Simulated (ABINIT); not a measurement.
Cu: geometry relaxation (part 1 of 3)

- system: Cu (2 atoms in the cell)
- method: Kohn-Sham DFT of a periodic cell, LDA, JTH PAW LDA v2.0, no spin polarisation (ABINIT 10.8.3)

The structure derives from a Materials Project entry.

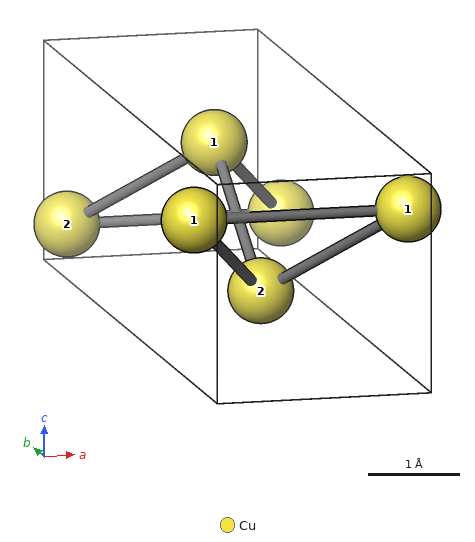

**Figure 1.** The input geometry (ball-and-stick view of the cell 2 times as large as that of the calculation, set on its symmetry axes, seen slightly off an axis; atoms are numbered from 1 in the order of the input). An atom can appear more than once, as a periodic image. Near neighbours in the periodic cell (some may lie outside the picture): Cu has 10 Cu at 2.44 to 2.54 Å.

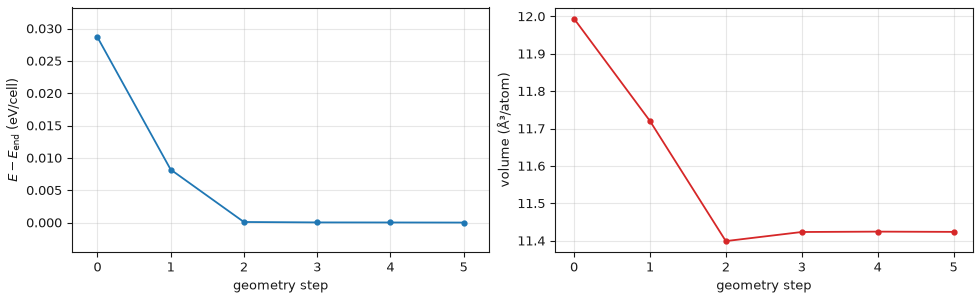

**Figure 2.** Progress of the relaxation, step by step (steps are counted from 0).

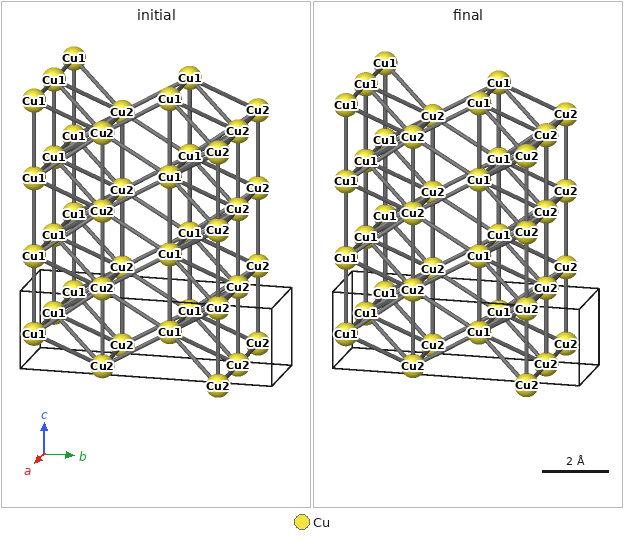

**Figure 3.** Before (left) and after (right) the relaxation, at one scale (ball-and-stick view of the cell 2 times as large as that of the calculation, set on its symmetry axes, repeated 2 × 1 × 4, seen slightly off an axis). The atoms keep their places relative to the cell (all moves are under 0.005 Å). The drawn cell changes as follows: a 2.437 → 2.406 Å (−1.3 %), b 7.953 → 7.806 Å (−1.8 %), c 2.475 → 2.433 Å (−1.7 %); the volume changes by −4.8 %. Among the contacts that change: Cu1–Cu2 2.463 → 2.418 Å, Cu1–Cu1 2.475 → 2.433 Å. The space group stays Cmcm (No. 63). After 5 geometry steps the energy has fallen by 28.7 meV per cell of the calculation. The largest force component goes from 0.052 to 0.00013 eV/Å. (Atoms are counted from 1 in the order of the input.)

These pictures come from the run below.

### Input file
```
# Pseudopotentials
pp_dirpath "./"
pseudos "Cu.LDA_PW-JTH.xml"

# Structure
acell 3*1.0 Angstrom
rprim
     1.2184636900    -3.9763780104     0.0000000000
     1.2184636900     3.9763780104     0.0000000000
     0.0000000000     0.0000000000     2.4754955235
ntypat 1
znucl 29
natom 2
typat 1 1
xred
     0.8661333500     0.1338666500     0.7500000000
     0.1338666500     0.8661333500     0.2500000000
chkprim 0
chksymtnons 0
tolsym 1.0e-6

# Plane-wave basis
ecut 707.496042 eV
pawecutdg 48.0

# k points
kptopt 1
ngkpt 8 8 8
nshiftk 1
shiftk 0.0 0.0 0.0

# Exchange and correlation
ixc 7

# Bands and occupations
nband 23
occopt 3
tsmear 0.05 eV

# SCF cycle
nstep 100
tolvrs 1.0e-9

# Output
iomode 3
prtwf 0
prtden 0
prteig 0
prtebands 0
enunit 1

# Relaxation
ionmov 2
ntime 60
tolmxf 0.0002
optcell 2
dilatmx 1.08
ecutsm 0.5
```

Launch command:
```bash
abinit run.abi > log 2>&1
```

### The program's output
```
.Version 10.8.3 of ABINIT
 Symmetries : space group Cm c m (# 63); Bravais oC (1-face-center ortho.)
================================================================================
 Values of the parameters that define the memory need of the present run
     intxc =       0    ionmov =       2      iscf =      17    lmnmax =      18
     lnmax =       6     mgfft =      40  mpssoang =       3    mqgrid =    3001
     natom =       2  nloc_mem =       2    nspden =       1   nspinor =       1
    nsppol =       1      nsym =       8    n1xccc =       1    ntypat =       1
    occopt =       3   xclevel =       1
       mpw =        1306          nfft =       38400          nkpt =         105
 PAW method is used; the additional fine FFT grid is defined by:
   mgfftf=        54    nfftf =     93312
================================================================================
================================================================================

--------------------------------------------------------------------------------
------------- Echo of variables that govern the present computation ------------
--------------------------------------------------------------------------------
 -outvars: echo values of preprocessed input variables --------
            acell      1.8897261259E+00  1.8897261259E+00  1.8897261259E+00 Bohr
              amu      6.35460000E+01
          chkprim           0
      chksymtnons           0
          dilatmx      1.08000000E+00
             ecut      2.60000000E+01 Hartree
           ecutsm      5.00000000E-01 Hartree
           enunit           1
           ionmov           2
                       outvar_i_n : Printing only first  50 k-points.
              ixc           7
                       outvar_i_n : Printing only first  50 k-points.
         kptrlatt        8    0    0      0    8    0      0    0    8
          kptrlen      3.68410027E+01
            natom           2
            nband          23
            ngfft          40      40      24
          ngfftdg          54      54      32
             nkpt         105
            nstep         100
             nsym           8
            ntime          60
           ntypat           1
                       prtocc : prtvol=0, do not print more k-points.
           occopt           3
          optcell           2
        pawecutdg      4.80000000E+01 Hartree
           prtden           0
        prtebands           0
           prteig           0
            prtwf           0
            rprim      1.2184636900E+00 -3.9763780104E+00  0.0000000000E+00
                       1.2184636900E+00  3.9763780104E+00  0.0000000000E+00
                       0.0000000000E+00  0.0000000000E+00  2.4754955235E+00
          spgroup          63
           tolmxf      2.00000000E-04
           tolsym      1.00000000E-06
           tolvrs      1.00000000E-09
           tsmear      1.83746611E-03 Hartree
            typat      1  1
           useylm           1
                       outvars : Printing only first  50 k-points.
           xangst      1.2184636900E+00 -2.9117692036E+00  1.8566216426E+00
                       1.2184636900E+00  2.9117692036E+00  6.1887388087E-01
            xcart      2.3025626685E+00 -5.5024463367E+00  3.5085064240E+00
                       2.3025626685E+00  5.5024463367E+00  1.1695021413E+00
             xred      8.6613335000E-01  1.3386665000E-01  7.5000000000E-01
                       1.3386665000E-01  8.6613335000E-01  2.5000000000E-01
            znucl       29.00000

================================================================================

 chkinp: Checking input parameters for consistency.

================================================================================
== DATASET  1 ==================================================================

--- !DatasetInfo
iteration_state: {dtset: 1, }
dimensions: {natom: 2, nkpt: 105, mband: 23, nsppol: 1, nspinor: 1, nspden: 1, mpw: 1306, }
cutoff_energies: {ecut:  26.0, pawecutdg:  48.0, }
electrons: {nelect:   3.80000000E+01, charge:   0.00000000E+00, occopt:   3.00000000E+00, tsmear:   1.83746611E-03, }
meta: {optdriver: 0, ionmov: 2, optcell: 2, iscf: 17, paral_kgb: 0, }
...

 Exchange-correlation functional for the present dataset will be:
  LDA: Perdew-Wang 92 LSD fit to Ceperley-Alder data - ixc=7
  J.P.Perdew and Y.Wang, PRB 45, 13244 (1992)

 Real(R)+Recip(G) space primitive vectors, cartesian coordinates (Bohr,Bohr^-1):
 R(1)=  2.3025627 -7.5142654  0.0000000  G(1)=  0.2171494 -0.0665401  0.0000000
 R(2)=  2.3025627  7.5142654  0.0000000  G(2)=  0.2171494  0.0665401  0.0000000
 R(3)=  0.0000000  0.0000000  4.6780086  G(3)=  0.0000000  0.0000000  0.2137662
 Unit cell volume ucvol=  1.6187844E+02 bohr^3
 Angles (23,13,12)=  9.00000000E+01  9.00000000E+01  1.45927198E+02 degrees

 Coarse grid specifications (used for wave-functions):

 getcut: wavevector=  0.0000  0.0000  0.0000  ngfft=  40  40  24
         ecut(hartree)=     30.326   => boxcut(ratio)=   2.05463

 Fine grid specifications (used for densities):

 getcut: wavevector=  0.0000  0.0000  0.0000  ngfft=  54  54  32
         ecut(hartree)=     55.987   => boxcut(ratio)=   2.03086

--- Pseudopotential description ------------------------------------------------
- pspini: atom type   1  psp file is ./Cu.LDA_PW-JTH.xml
 Pseudopotential format is: paw10
 basis_size (lnmax)=  6 (lmn_size= 18), orbitals=   0   0   1   1   2   2
 Spheres core radius: rc_sph= 2.00090475
 Shapefunction is SIN type: shapef(r)=[sin(pi*r/rshp)/(pi*r/rshp)]**2
 Radius for shape functions =  1.80603571
 Compensation charge density is not taken into account in XC energy/potential

   2.76159396E+03                                ecore*ucvol(ha*bohr**3)
--------------------------------------------------------------------------------

================================================================================

=== [ionmov= 2] Broyden-Fletcher-Goldfarb-Shanno method (forces)
================================================================================

--- Iteration: ( 1/60) Internal Cycle: (1/1)
--------------------------------------------------------------------------------

---SELF-CONSISTENT-FIELD CONVERGENCE--------------------------------------------

--- !BeginCycle
iteration_state: {dtset: 1, itime: 1, icycle: 1, }
solver: {iscf: 17, nstep: 100, nline: 4, wfoptalg: 10, }
tolerances: {tolvrs: 1.00E-09, }
...

     iter   Etot(hartree)      deltaE(h)  residm     nres2
 ETOT  1  -391.85314811401    -3.919E+02 5.023E+01 3.643E+01
 ETOT  2  -396.21356745610    -4.360E+00 2.331E-01 8.897E+00
 ETOT  3  -396.23068276577    -1.712E-02 6.494E-02 3.302E+01
 ETOT  4  -396.19716062809     3.352E-02 2.097E-02 4.877E-01
 ETOT  5  -396.19615013457     1.010E-03 5.750E-02 1.405E-01
 ETOT  6  -396.19580629647     3.438E-04 2.457E-03 1.445E-03
 ETOT  7  -396.19581003338    -3.737E-06 2.022E-03 3.219E-03
 ETOT  8  -396.19580487623     5.157E-06 2.847E-03 1.181E-04
 ETOT  9  -396.19580494074    -6.452E-08 5.042E-04 1.731E-05
 ETOT 10  -396.19580488878     5.196E-08 8.979E-04 3.115E-07
 ETOT 11  -396.19580488981    -1.033E-09 1.357E-04 5.395E-08
 ETOT 12  -396.19580488979     2.302E-11 3.637E-04 1.151E-09
 ETOT 13  -396.19580488979    -3.126E-12 5.076E-05 3.983E-09
 ETOT 14  -396.19580488979     3.013E-12 1.215E-04 4.364E-11

 At SCF step   14       nres2   =  4.36E-11 < tolvrs=  1.00E-09 =>converged.

 Cartesian components of stress tensor (hartree/bohr^3)
  sigma(1 1)=  2.11808671E-04  sigma(3 2)=  0.00000000E+00
  sigma(2 2)=  2.76772820E-04  sigma(3 1)=  0.00000000E+00
  sigma(3 3)=  2.77543751E-04  sigma(2 1)=  0.00000000E+00

--- !ResultsGS
iteration_state: {dtset: 1, itime: 1, icycle: 1, }
comment   : Summary of ground state results
lattice_vectors:
- [  2.3025627,  -7.5142654,   0.0000000, ]
- [  2.3025627,   7.5142654,   0.0000000, ]
- [  0.0000000,   0.0000000,   4.6780086, ]
lattice_lengths: [   7.85913,    7.85913,    4.67801, ]
lattice_angles: [ 90.000,  90.000, 145.927, ] # degrees, (23, 13, 12)
lattice_volume:   1.6187844E+02
convergence: {deltae:  3.013E-12, res2:  4.364E-11, residm:  1.215E-04, diffor: null, }
etotal    :  -3.96195805E+02
entropy   :   0.00000000E+00
fermie    :   2.49063768E-01
cartesian_stress_tensor: # hartree/bohr^3
- [  2.11808671E-04,   0.00000000E+00,   0.00000000E+00, ]
- [  0.00000000E+00,   2.76772820E-04,   0.00000000E+00, ]
- [  0.00000000E+00,   0.00000000E+00,   2.77543751E-04, ]
pressure_GPa:  -7.5134E+00
xred      :
- [  8.6613E-01,   1.3387E-01,   7.5000E-01, Cu]
- [  1.3387E-01,   8.6613E-01,   2.5000E-01, Cu]
cartesian_forces: # hartree/bohr
- [ -3.53699325E-20,   1.00846320E-03,  -1.34905423E-30, ]
- [  3.53699325E-20,  -1.00846320E-03,   1.34905423E-30, ]
force_length_stats: {min:   1.00846320E-03, max:   1.00846320E-03, mean:   1.00846320E-03, }
...

 Integrated electronic density in atomic spheres:
 ------------------------------------------------
 Atom  Sphere_radius  Integrated_density
    1        2.00090         17.39311966
    2        2.00090         17.39311966

---OUTPUT-----------------------------------------------------------------------

 Cartesian coordinates (xcart) [bohr]
  2.30256266846300E+00 -5.50244633670986E+00  3.50850642399428E+00
  2.30256266846300E+00  5.50244633670986E+00  1.16950214133143E+00
 Reduced coordinates (xred)
  8.66133350000000E-01  1.33866650000000E-01  7.50000000000000E-01
  1.33866650000000E-01  8.66133350000000E-01  2.50000000000000E-01
 Cartesian forces (fcart) [Ha/bohr]; max,rms= 1.00846E-03 5.82237E-04 (free atoms)
 -3.53699325429839E-20  1.00846320131347E-03 -1.34905422973049E-30
  3.53699325429839E-20 -1.00846320131347E-03  1.34905422973049E-30
 Gradient of E wrt nuclear positions in reduced coordinates (gred)
  7.57786015364892E-03 -7.57786015364892E-03  6.31088724176809E-30
 -7.57786015364892E-03  7.57786015364892E-03 -6.31088724176809E-30
 Scale of Primitive Cell (acell) [bohr]
  1.88972612590778E+00  1.88972612590778E+00  1.88972612590778E+00
 Real space primitive translations (rprimd) [bohr]
  2.30256266846300E+00 -7.51426541273809E+00  0.00000000000000E+00
  2.30256266846300E+00  7.51426541273809E+00  0.00000000000000E+00
  0.00000000000000E+00  0.00000000000000E+00  4.67800856532571E+00
 Unitary Cell Volume (ucvol) [Bohr^3]=  1.61878435437544E+02
 Angles (23,13,12)= [degrees]
  9.00000000000000E+01  9.00000000000000E+01  1.45927198012562E+02
 Lengths [Bohr]
  7.85913351046229E+00  7.85913351046229E+00  4.67800856532571E+00
 Stress tensor in cartesian coordinates (strten) [Ha/bohr^3]
  2.11808671271518E-04  0.00000000000000E+00  0.00000000000000E+00
  0.00000000000000E+00  2.76772819728405E-04  0.00000000000000E+00
  0.00000000000000E+00  0.00000000000000E+00  2.77543751085019E-04
 Total energy (etotal) [Ha]= -3.96195804889791E+02

--- Iteration: ( 2/60) Internal Cycle: (1/1)
```

The LDA cell relaxation behind this (2 atoms in its input) took 8.9 min of wall time on one thread of Arm Neoverse V2. The host was shared with other jobs.
